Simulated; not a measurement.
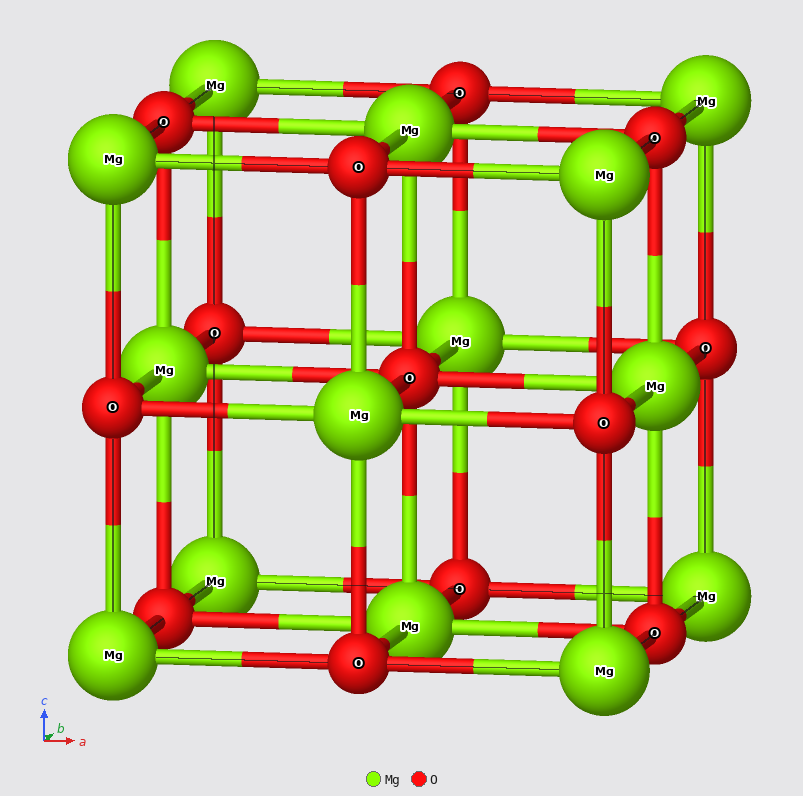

A ball-and-stick picture of a crystal structure, seen slightly off an axis. The box is the conventional unit cell; atoms on or close to its faces, edges and corners are drawn wherever they repeat.

Unit-cell dimensions: a = 4.25 Å, b = 4.25 Å, c = 4.25 Å, α = 90.00°, β = 90.00°, γ = 90.00°.

**Formula?**

MgO. The cell holds 4 Mg, 4 O, counting shared atoms by their share.

**What kind of lattice is this?**

Face-centred cubic.

**Name the space group.**

Fm-3m (No. 225), with Mg on 4a and O on 4b.

**Identify the structure type.**

Rock salt (NaCl type).

**Give the coordination environment of O.**

Six Mg in an octahedral arrangement at about 2.1 Å.

The structure was taken from a structure listed in the Materials Project. Earlier steps of the study may have refined or changed the cell and positions. The program was used for an electronic-structure calculation on it.

A run of the PBE phonon calculation behind this took 3.8 s on 4 threads of Arm Neoverse V1, with a peak memory of 0.37 GiB. The host was shared with other jobs. The program was a development build.
